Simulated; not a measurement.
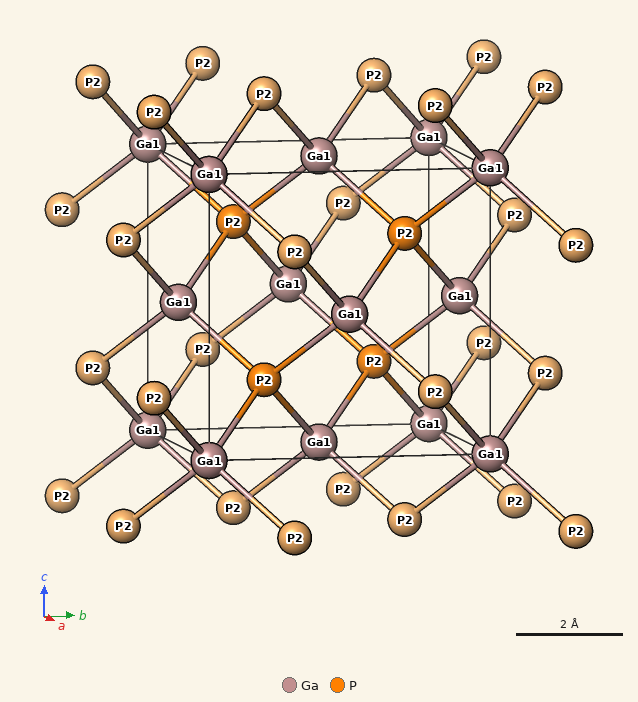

Figure 1. The structure (ball-and-stick view of the cell 4 times as large as that of the calculation, set on its symmetry axes, seen slightly off an axis; neighbours outside the cell are drawn fainter; atoms are numbered from 1 in the order of the input). Near neighbours in the crystal (not all of them lie inside the picture): Ga has 4 P at 2.36 Å; P has 4 Ga at 2.36 Å.

## What a change does: single-point calculation on GaP

System: GaP (F-43m, 2 atoms in the cell).
Method of run 1: DFT PBE, scalar-relativistic, plane waves, PAW, no spin polarisation.

The structure derives from an entry of the Crystallography Open Database. Text and figures count atoms from 1; the logs count them from 0 in places.

The input, run 1:
```yaml
crystal:
  lattice:
    - [0.0, 2.7247315083, 2.7247315083]
    - [2.7247315083, 0.0, 2.7247315083]
    - [2.7247315083, 2.7247315083, 0.0]
  atoms:
    - { symbol: Ga, position: [0.0, 0.0, 0.0] }
    - { symbol: P, position: [0.25, 0.25, 0.25] }
basis:
  ecutwfc: 420
kpoints:
  mp_grid: { grid: [8, 8, 8] }
hamiltonian:
  xc: pbe
scf:
  occupations: { method: gaussian, width: 0.02 }
output:
  forces: true
  stress: true
  eigenvalues: true
```

Launched with:
```bash
dft run input.yaml --threads 1 --pin off --max-ram 2560MiB --backend cpu --events-out ev --progress --plain --runs-dir out
```

Hardware: 1 thread of Arm Neoverse V2, 24 GiB of memory available, shared host.

Output, shortened to warnings, some set-up lines, iterations and results (run 1):
```
Basis set: ecut = 420 eV, 749 PW (Γ), exchange–correlation on 54×54×54 points (8 copies of the dense FFT grid, shifted against one another)
Symmetry: 24 space group operations
k-points: 29 of 512 (time reversal used)
Initial density: superposition of atomic densities (neutral atoms: chi_scale 0, normalization atom), corrected by the library's trained network
[...]
SCF iter   1: F=—  HF=-4539.548567 eV  |F-HF|=—  |Δ(HF+E_count)|=         —  Δρ=1.57e-3  dr2=1.33e-3  ethr=1.77e-3  ⟨swp⟩=6.6  Hψ=2584  notcnv=0
SCF iter   2: F=—  HF=-4539.547696 eV  |F-HF|=—  |Δ(HF+E_count)|=   8.71e-4  Δρ=1.31e-3  dr2=4.64e-4  ethr=7.41e-6  ⟨swp⟩=2.5  Hψ=1006  notcnv=0
SCF iter   3: F=—  HF=-4539.547493 eV  |F-HF|=—  |Δ(HF+E_count)|=   2.03e-4  Δρ=4.34e-4  dr2=5.77e-5  ethr=2.58e-6  ⟨swp⟩=2.0  Hψ=739  notcnv=0
SCF iter   4: F=—  HF=-4539.547532 eV  |F-HF|=—  |Δ(HF+E_count)|=   3.88e-5  Δρ=1.27e-4  dr2=4.27e-6  ethr=3.20e-7  ⟨swp⟩=2.0  Hψ=642  notcnv=0
SCF iter   5: F=—  HF=-4539.547532 eV  |F-HF|=—  |Δ(HF+E_count)|=   1.64e-7  Δρ=3.18e-5  dr2=4.41e-7  ethr=2.37e-8  ⟨swp⟩=2.0  Hψ=635  notcnv=0
SCF iter   6: F=-4539.547532 eV  HF=-4539.547532 eV  |F-HF|=2.38e-8  |Δ(HF+E_count)|=   4.53e-7  Δρ=1.08e-5  dr2=2.93e-8  ethr=5.56e-10  ⟨swp⟩=7.0  Hψ=2014  notcnv=0
SCF 1 converged in 6 iterations: F = -4539.547532 eV  dr2 = 2.93e-8
SCF converged after 6 iterations
Free energy (F): -4539.547532 eV
Harris-Foulkes:  -4539.547532 eV  (|F-HF|=2.38e-8)
Internal energy: -4539.547532 eV  (E = F + TS)
E sigma→0 (E₀):  -4539.547532 eV
Fermi energy:    7.913718 eV
--- Per-component energies (eV) ---
  E_band       = -58.114762
  E_kinetic    = 186.333058
  E_local      = -2200.071712  (includes V_loc(G=0)·N_el)
  E_nonlocal   = 458.832403
  E_hartree    = 1017.403333
  E_xc         = -130.796678
  E_vxc        = -119.051868  (∫ρ·V_xc dr)
  E_paw        = -2558.353103  (= ΣΔE_a)
  E_vpaw       = -418.955746  (= ΣTr[D̂ρ^β])
  E_aug_tail   = -0.000105  (compensation charges beyond the density's cutoff)
  E_ewald      = -1312.894728
  E_smearing   = -0.000000  (= −TS)
  E_closure    = -0.000000  (closes the sum)
  Σ components = -4539.547532   (vs F -4539.547532, Δ=0.00e0)
--- Forces (eV/Å), atoms counted from 1 ---
  atom   1  Ga     0.00000000    -0.00000000     0.00000000
  atom   2  P     -0.00000000     0.00000000    -0.00000000
  max |Σ_I F_I| component: 7.40e-17 eV/Å
--- Stress (GPa, compression-positive) ---
        2.555319       0.000000      -0.000000
       -0.000000       2.555319       0.000000
       -0.000000       0.000000       2.555319
  P = ⅓ Tr σ = 2.5553 GPa (25.553 kbar)
```

For run 2 the input was changed thus:
```diff
-    - [0.0, 2.7247315083, 2.7247315083]
-    - [2.7247315083, 0.0, 2.7247315083]
-    - [2.7247315083, 2.7247315083, 0.0]
+    - [0.0, 2.7525368115, 2.7525368115]
+    - [2.7525368115, 0.0, 2.7525368115]
+    - [2.7525368115, 2.7525368115, 0.0]
+  convergence: { dr2_threshold: 0.0001 }
```

Predict how the results change.

With the same functional and potentials, run 2 lies 4.9 meV per atom lower. The gap on the mesh goes from 1.64 to 1.58 eV. The pressure goes from 2.56 to 0.04 GPa. The volume per atom goes from 20.23 to 20.85 Å³. The cell is scaled evenly with the atoms at fixed fractional positions, so −ΔP/Δ ln V estimates the bulk modulus midway between the two volumes: about 83 GPa. The number of SCF iterations is the same. The plane waves at Γ go from 749 to 869.

Output, shortened to warnings, some set-up lines, iterations and results (run 2):
```
Warning: scf.convergence.dr2_threshold = 1e-4 eV is looser than this run's default, which is 1e-7 eV or tighter. The error in the forces grows as the threshold's square root, so leave the key out unless less accurate forces are enough
Warning: output.stress: scf.convergence.dr2_threshold = 1e-4 eV is looser than the 2e-10 eV advised for a printed stress (1e-10 eV for each atom of the cell: 2). What an SCF threshold leaves in a stress goes as its square root, and in the free energy as the threshold itself, and one threshold admits the most on a small cell: of the crystals measured, under no hybrid functional and no lock of the …
Basis set: ecut = 420 eV, 869 PW (Γ), exchange–correlation on 54×54×54 points (8 copies of the dense FFT grid, shifted against one another)
Symmetry: 24 space group operations
k-points: 29 of 512 (time reversal used)
Initial density: superposition of atomic densities (neutral atoms: chi_scale 0, normalization atom), corrected by the library's trained network
[...]
SCF iter   1: F=—  HF=-4539.558288 eV  |F-HF|=—  |Δ(HF+E_count)|=         —  Δρ=1.57e-3  dr2=1.44e-3  ethr=1.77e-3  ⟨swp⟩=6.6  Hψ=2574  notcnv=0
SCF iter   2: F=—  HF=-4539.557508 eV  |F-HF|=—  |Δ(HF+E_count)|=   7.81e-4  Δρ=1.19e-3  dr2=4.33e-4  ethr=7.98e-6  ⟨swp⟩=2.4  Hψ=1002  notcnv=0
SCF iter   3: F=—  HF=-4539.557337 eV  |F-HF|=—  |Δ(HF+E_count)|=   1.71e-4  Δρ=3.64e-4  dr2=5.20e-5  ethr=2.40e-6  ⟨swp⟩=2.0  Hψ=739  notcnv=0
SCF iter   4: F=-4539.557385 eV  HF=-4539.557386 eV  |F-HF|=9.08e-7  |Δ(HF+E_count)|=   4.87e-5  Δρ=1.10e-4  dr2=3.77e-6  ethr=2.89e-7  ⟨swp⟩=2.9  Hψ=635  notcnv=0
SCF iter   5: F=-4539.557389 eV  HF=-4539.557389 eV  |F-HF|=2.67e-7  |Δ(HF+E_count)|=   3.08e-6  Δρ=3.08e-5  dr2=3.96e-7  ethr=2.09e-8  ⟨swp⟩=2.0  Hψ=637  notcnv=0
SCF iter   6: F=-4539.557390 eV  HF=-4539.557390 eV  |F-HF|=2.61e-8  |Δ(HF+E_count)|=   4.01e-7  Δρ=9.60e-6  dr2=2.38e-8  ethr=2.20e-9  ⟨swp⟩=3.0  Hψ=1708  notcnv=0
SCF 1 converged in 6 iterations: F = -4539.557390 eV  dr2 = 2.38e-8
SCF converged after 6 iterations
Free energy (F): -4539.557390 eV
Harris-Foulkes:  -4539.557390 eV  (|F-HF|=2.61e-8)
Internal energy: -4539.557390 eV  (E = F + TS)
E sigma→0 (E₀):  -4539.557390 eV
Fermi energy:    7.505266 eV
--- Per-component energies (eV) ---
  E_band       = -63.677609
  E_kinetic    = 185.391350
  E_local      = -2220.434607  (includes V_loc(G=0)·N_el)
  E_nonlocal   = 458.828456
  E_hartree    = 1025.156981
  E_xc         = -130.312700
  E_vxc        = -118.412057  (∫ρ·V_xc dr)
  E_paw        = -2558.554524  (= ΣΔE_a)
  E_vpaw       = -419.358382  (= ΣTr[D̂ρ^β])
  E_aug_tail   = -0.000086  (compensation charges beyond the density's cutoff)
  E_ewald      = -1299.632259
  E_smearing   = -0.000000  (= −TS)
  E_closure    = 0.000000  (closes the sum)
  Σ components = -4539.557390   (vs F -4539.557390, Δ=0.00e0)
--- Forces (eV/Å), atoms counted from 1 ---
  atom   1  Ga     0.00000000     0.00000000     0.00000000
  atom   2  P     -0.00000000     0.00000000     0.00000000
  max |Σ_I F_I| component: 5.55e-17 eV/Å
--- Stress (GPa, compression-positive) ---
        0.041680       0.000000      -0.000000
       -0.000000       0.041680       0.000000
       -0.000000       0.000000       0.041680
  P = ⅓ Tr σ = 0.0417 GPa (0.417 kbar)
```

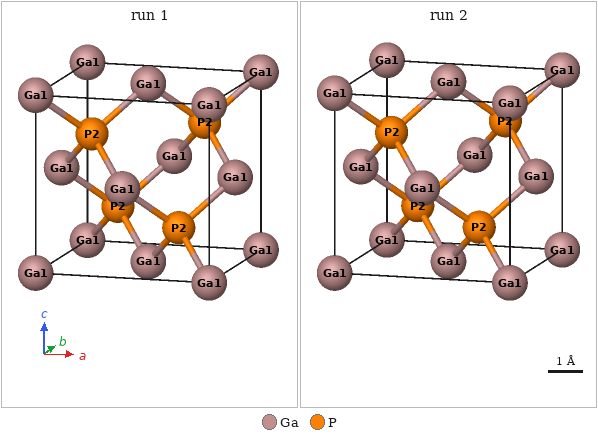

Figure 2. The two input geometries at one scale (ball-and-stick view of the cell 4 times as large as that of the calculation, set on its symmetry axes, seen slightly off an axis). No atom moves by more than 0.005 Å relative to the cell. Cell: a = b = c 5.449 → 5.505 Å (+1.0 %). Volume +3.1 %. Among the contacts that change: Ga1–P2 2.360 → 2.384 Å.

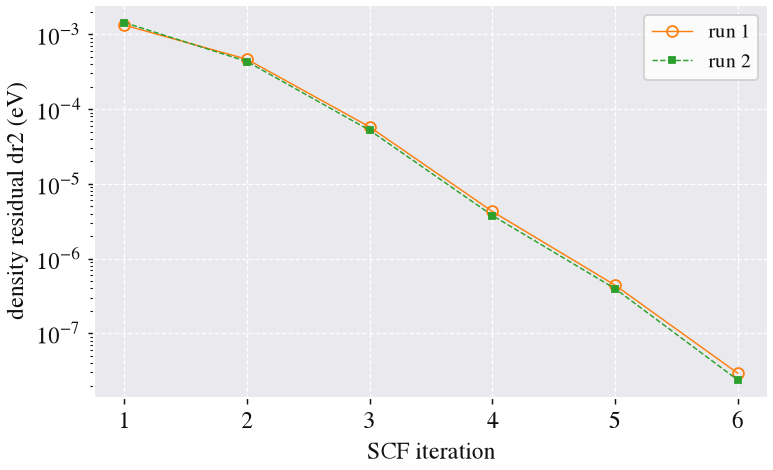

Figure 3. Convergence of the two runs: density residual dr2 against the SCF iteration. Run 1 takes 6 iterations in all, and run 2 takes 6.

The two runs side by side:

```tsv
quantity	run 1	run 2
outcome	converged	converged
free energy per atom (eV)	−2269.7738	−2269.7787
gap on the mesh (eV)	1.64	1.58
pressure (GPa)	2.56	0.04
volume per atom (Å³)	20.23	20.85
largest force (eV/Å)	0.000	0.000
SCF iterations	6	6
irreducible k-points	29	29
plane waves at Γ	749	869
wall time (shared host)	1.4 s	1.5 s
```

For run 2: These settings are looser than, or depart from, a standard set-up, so the numbers are not reference values for this system. Warnings: the SCF threshold is loose for the printed forces; the SCF threshold is looser than advised for the printed stress.
